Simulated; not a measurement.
Band-structure calculation of RbLuS2 (part 2 of 2)

RbLuS2 (4 atoms in the cell); DFT, HSE06, plane waves, PAW, no spin polarisation; cutoff 420 eV, 6×6×6 k-mesh, fixed occupations. The structure derives from an entry of the Crystallography Open Database. The geometry comes from this level: r2SCAN (a point of a series of strains).

Geometry of the input (Å; fractional positions):
```
1.9884  1.1480  7.6358
-1.9884  1.1480  7.6358
0.0000  -2.2960  7.6358
Rb 0.0000  0.0000  0.0000
Lu 0.5000  0.5000  0.5000
S  0.2297  0.2297  0.2297
S  0.7703  0.7703  0.7703
```

**Output, continued**
```
--- Per-component energies (eV) ---
  E_band       = -254.950941
  E_kinetic    = 823.121763
  E_local      = -9841.679234  (includes V_loc(G=0)·N_el)
  E_nonlocal   = 793.347728
  E_hartree    = 4157.966453
  E_xc         = -436.281211
  E_vxc        = -456.294764  (∫ρ·V_xc dr)
  E_exx        = -149.535129  (= α·E_x^exact, valence–valence)
  E_paw        = -11144.830228  (= ΣΔE_a)
  E_vpaw       = 409.690490  (= ΣTr[D̂ρ^β])
  E_aug_tail   = 0.000036  (compensation charges beyond the density's cutoff)
  E_ewald      = -4018.279090
  E_core_change = 1.125652  (= ΣΔE_core)
  E_smearing   = -0.000000  (= −TS)
  E_closure    = -0.000000  (closes the sum)
  Σ components = -19815.043259   (vs F -19815.043259, Δ=3.64e-12)
--- Forces (eV/Å), atoms counted from 1 ---
  atom   1  Rb     0.00000000    -0.00000000     0.00000000
  atom   2  Lu     0.00000000    -0.00000000     0.00000000
  atom   3  S      0.00000000     0.00000000     0.06108538
  atom   4  S      0.00000000    -0.00000000    -0.06108538
  max |Σ_I F_I| component: 4.21e-30 eV/Å
--- Stress (GPa, compression-positive) ---
        0.614902       0.000000       0.000000
        0.000000       0.614902      -0.000000
        0.000000      -0.000000       0.336465
  P = ⅓ Tr σ = 0.5221 GPa (5.221 kbar)
--- Band table (eV; the first three rows and the last of 32) ---
  k-point 0: bands = ["-51.1095", "-21.4660", "-20.5349", "-20.4102", "-20.4102", "-6.3980", "-5.8604", "-4.1701", "-4.1701", "-3.8162", "0.3605", "0.3605", "0.3783", "0.3911", "0.3926", "0.3926", "0.4222", "3.0343", "4.6847", "4.6847", "6.1899", "6.4983", "6.4983", "10.6997", "11.3675", "11.4340", "11.4340", "13.0963"]
  k-point 1: bands = ["-51.1086", "-21.4494", "-20.5269", "-20.4492", "-20.4187", "-6.2217", "-5.7832", "-4.3155", "-4.2107", "-3.9112", "0.3650", "0.3664", "0.3799", "0.3855", "0.3920", "0.3929", "0.4138", "3.3523", "4.3530", "4.7721", "5.3885", "6.1634", "6.1935", "11.0062", "11.3417", "12.0363", "12.3318", "12.8456"]
  k-point 2: bands = ["-51.1068", "-21.4159", "-20.5273", "-20.5093", "-20.4356", "-5.9034", "-5.6112", "-4.5203", "-4.2905", "-4.0970", "0.3710", "0.3762", "0.3819", "0.3875", "0.3905", "0.4001", "0.4011", "3.3591", "3.9355", "4.6127", "4.9182", "5.6553", "5.7862", "10.4779", "12.0613", "12.7215", "13.0310", "13.3870"]
  k-point 31: bands = ["-51.1095", "-21.4665", "-20.5342", "-20.4102", "-20.4102", "-6.6300", "-5.4070", "-4.1702", "-4.1702", "-4.0938", "0.3603", "0.3603", "0.3776", "0.3798", "0.3926", "0.3926", "0.4222", "3.5282", "4.7266", "4.7266", "5.3877", "6.4080", "6.4080", "11.4400", "11.5111", "11.5111", "11.5449", "12.9220"]
```

**File bands.tsv**
```
# k_distance	band_0	band_1	band_2	band_3	band_4	band_5	band_6	band_7	band_8	band_9	band_10	band_11	band_12	band_13	band_14	band_15	band_16	band_17	band_18	band_19	band_20	band_21	band_22	band_23	band_24	band_25	band_26	band_27
# fermi_ev = 6.498346
# lock_threshold_ev = 1e-6
# [0, 0, 0] at k_distance = 0.000000
# [0.5, 0.5, 0.5] at k_distance = 0.411428
# [0.8182639819, 0.1817360181, 0.5] at k_distance = 1.417103
# [0.5, -0.1817360181, 0.1817360181] at k_distance = 1.703520
# [0.5, 0, 0] at k_distance = 2.277783
# [0.3408680091, -0.3408680091, 0] at k_distance = 2.833904
# [0.6591319909, 0, 0.3408680091] at k_distance = 3.111271
# [0.5, 0, 0.5] at k_distance = 3.614109
# [0.25, -0.375, -0.375] at k_distance = 4.737213
# [0, 0.5, 0.5] at k_distance = 6.830445
# levels_relative_to = fermi_ev
# free_energy_ev = -19815.043259
# largest_residual_norms_ev = 7.895e-5 1.539e-4 5.522e-4 9.350e-4 1.003e-3 6.607e-4 5.145e-4 1.549e-3 1.072e-3 1.587e-3 6.529e-3 7.799e-3 3.200e-3 6.363e-3 7.087e-3 6.327e-3 6.664e-3 1.620e-3 2.712e-3 2.931e-3 3.185e-3 1.813e-3 2.737e-3 1.459e-3 1.969e-3 3.233e-3 2.247e-3 6.131e-3
0.000000	-57.607808	-27.964335	-27.033234	-26.908559	-26.908559	-12.896367	-12.358762	-10.668439	-10.668439	-10.314588	-6.137838	-6.137838	-6.120043	-6.107280	-6.105729	-6.105729	-6.076130	-3.464059	-1.813664	-1.813664	-0.308484	0.000000	0.000000	4.201327	4.869109	4.935660	4.935660	6.597930
0.411428	-57.607818	-27.964801	-27.032579	-26.908573	-26.908573	-13.128325	-11.905358	-10.668538	-10.668538	-10.592100	-6.138082	-6.138082	-6.120733	-6.118518	-6.105778	-6.105778	-6.076130	-2.970142	-1.771703	-1.771703	-1.110615	-0.090391	-0.090391	4.941684	5.012767	5.012767	5.046589	6.423671
1.417103	-57.603886	-27.889090	-27.020920	-27.006699	-26.997172	-12.099025	-12.051244	-10.974408	-10.960792	-10.780833	-6.120330	-6.120008	-6.118179	-6.116454	-6.096374	-6.094743	-6.092231	-3.032739	-2.669361	-2.445735	-1.481581	-1.405110	-1.374084	4.913542	5.817764	6.150459	7.209635	7.640195
1.703520	-57.603886	-27.889090	-27.020920	-27.006699	-26.997172	-12.099025	-12.051244	-10.974408	-10.960792	-10.780833	-6.120330	-6.120008	-6.118179	-6.116454	-6.096374	-6.094743	-6.092231	-3.032739	-2.669361	-2.445735	-1.481581	-1.405110	-1.374084	4.913542	5.817764	6.150459	7.209635	7.640195
2.277783	-57.604305	-27.897376	-27.062568	-27.000273	-26.942291	-12.380767	-11.848827	-11.101738	-10.827898	-10.716146	-6.133513	-6.119922	-6.115986	-6.111241	-6.098190	-6.097332	-6.086014	-3.579634	-2.660805	-1.535979	-1.434226	-1.330668	-1.031357	3.807426	5.280302	6.571868	7.133915	7.185302
2.833904	-57.603876	-27.888908	-27.017783	-27.010281	-26.997146	-12.081259	-12.067290	-10.969795	-10.963198	-10.784136	-6.120183	-6.119187	-6.119154	-6.116512	-6.096292	-6.094108	-6.092663	-3.033952	-2.665670	-2.451074	-1.495363	-1.426461	-1.348043	4.938635	5.959343	6.018966	7.153112	7.545404
3.111271	-57.603876	-27.888908	-27.017783	-27.010281	-26.997146	-12.081259	-12.067290	-10.969795	-10.963198	-10.784136	-6.120183	-6.119187	-6.119154	-6.116512	-6.096292	-6.094108	-6.092663	-3.033952	-2.665670	-2.451074	-1.495363	-1.426461	-1.348043	4.938635	5.959343	6.018966	7.153112	7.545404
3.614109	-57.604307	-27.897247	-27.062679	-27.000357	-26.942296	-12.212204	-12.090765	-11.073222	-10.827504	-10.656971	-6.131187	-6.119526	-6.115982	-6.111237	-6.098088	-6.097295	-6.084198	-3.835513	-2.377975	-1.760957	-1.631404	-0.918301	-0.895035	3.277154	5.821908	6.692767	7.014181	7.049244
4.737213	-57.604823	-27.907268	-27.040832	-27.004757	-26.937389	-12.251207	-12.192664	-11.017907	-10.804786	-10.621645	-6.128029	-6.120572	-6.116184	-6.108905	-6.103773	-6.098011	-6.095498	-3.475616	-2.581485	-1.745368	-1.626142	-0.841601	-0.694937	3.444594	6.038397	6.158123	6.686606	7.612658
6.830445	-57.604307	-27.897247	-27.062679	-27.000357	-26.942296	-12.212204	-12.090765	-11.073222	-10.827504	-10.656971	-6.131187	-6.119526	-6.115982	-6.111237	-6.098088	-6.097295	-6.084198	-3.835513	-2.377975	-1.760957	-1.631404	-0.918301	-0.895035	3.277154	5.821908	6.692767	7.014181	7.049244
```

**File rho_z.tsv**
```
# z_ang	rho[e/angstrom^3]
# format = dft-planar-average/11
# lattice	1.988427249	1.148019007	7.635828543
# lattice	-1.988427249	1.148019007	7.635828543
# lattice	0.000000000	-2.296038015	7.635828543
# sites	4
# site	37	0.000000000	0.000000000	0.000000000
# site	71	0.000000000	0.000000000	11.453742815
# site	16	0.000000000	0.000000000	5.262495415
# site	16	0.000000000	0.000000000	17.644990215
0.000000	3.361713e-1
0.295317	3.361774e-1
0.590634	3.332437e-1
0.885951	3.217060e-1
1.181268	2.999958e-1
1.476585	2.739596e-1
1.771902	2.545741e-1
2.067219	2.545852e-1
2.362536	2.865787e-1
2.657854	3.631315e-1
2.953171	4.948615e-1
3.248488	6.775714e-1
3.543805	8.716406e-1
3.839122	1.001687e0
4.134439	1.001687e0
4.429756	8.716406e-1
4.725073	6.775714e-1
5.020390	4.948615e-1
5.315707	3.631315e-1
5.611024	2.865787e-1
5.906341	2.545852e-1
6.201658	2.545741e-1
6.496975	2.739596e-1
6.792292	2.999958e-1
7.087609	3.217060e-1
7.382926	3.332437e-1
7.678244	3.361774e-1
```

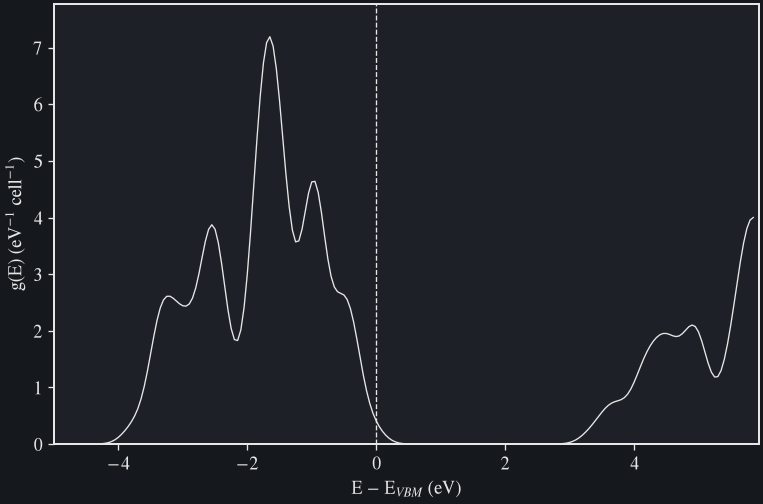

Density of states (the curve is built from the levels of the k mesh with Gaussians 0.4 eV wide, which also blur the band edges), with energies from the valence-band top. There is a gap of 3.28 eV on the k-point mesh. Small ripples come from the finite k-point mesh.

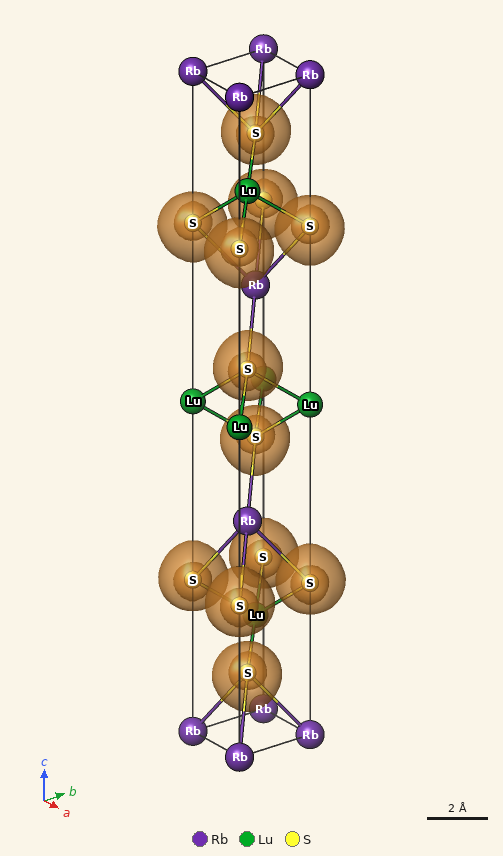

Isosurface of the ELF at 0.8 (orange), seen slightly off an axis. Core shells and regions of very low density are left out. Sticks mark near contacts. The outline is the cell set on symmetry axes. Profiles from the grid: Lu–S (2.71 Å): the ELF is about 0.35 at the midpoint (ionic bonding with no shared pair). The plotted fields are those of the smooth pseudo-waves, so they aren't physical inside the PAW spheres.

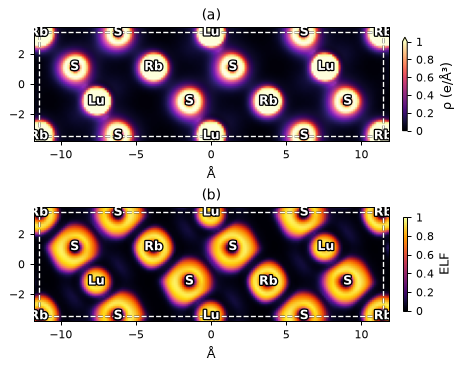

(a) valence pseudo-density; (b) ELF on the (110) plane of the conventional cell. Atoms in the plane: Rb, Lu and S. Lu–S (2.71 Å): ρ is about 0.32 e/Å³ halfway; the ELF is about 0.35 at the midpoint, which marks a largely ionic contact. Away from the nuclei the density in this plane falls to 0.008 e/Å³ at its lowest. The strong features right at Rb and Lu lie inside the PAW spheres (semicore, d or f shells) and say nothing about bonding.

**Key numbers**

```csv
quantity,value
outcome,converged
space group (tolerance 0.01 Å),R-3m (166)
electrons treated,46
free energy,−19815.0433 eV
Fermi energy,6.498 eV
gap on the k-point mesh,3.28 eV
pressure,0.52 GPa
largest force (length of the vector),0.061 eV/Å
hardware,"4 threads of Arm Neoverse V2, 24 GiB of memory available, shared host"
wall time,3.4 min (CPU time 12 min)
peak memory,3.2 GiB
```

Warnings of the run: the exchange loop's threshold is looser than advised for the stress; the SCF threshold is looser than advised for the printed stress.
